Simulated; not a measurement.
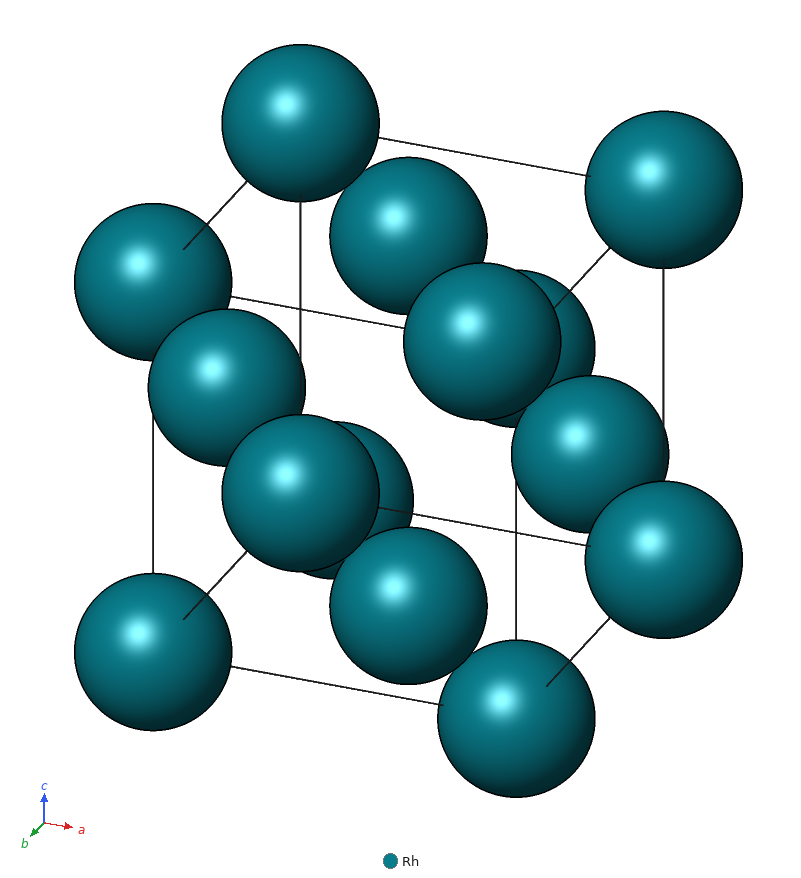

A spheres-only picture of a crystal structure, seen from a general direction. The parallelepiped is the drawn cell (a repeat of the simulation cell). Cell: a = 3.846 Å, b = 3.782 Å, c = 4.042 Å, α = 90.00°, β = 90.00°, γ = 90.00°.

Describe the crystal.

- The element is rhodium.
- Strictly the space group is Fmmm (No. 69, within 0.01 Å). It is a distorted form of a face-centred cubic structure, space group Fm-3m (No. 225) within 0.25 Å: face-centred cubic (Cu type).
- The cell holds four atoms.
- The Rh atoms are each bonded to twelve Rh in a cuboctahedral arrangement at about 2.7 to 2.8 Å.

Starting structure: a structure as deposited in the Crystallography Open Database. The cell was then strained or its atoms displaced on purpose. It was run through an electronic-structure code as a DFT input.

At this level of theory the cell isn't at rest (stretched, at -20 GPa), so its distances can differ from those at equilibrium, the more so the softer the solid.

Run time: the PBEsol single point behind this needed 5.1 s of wall time on one thread (processor not recorded). The program was a development build.
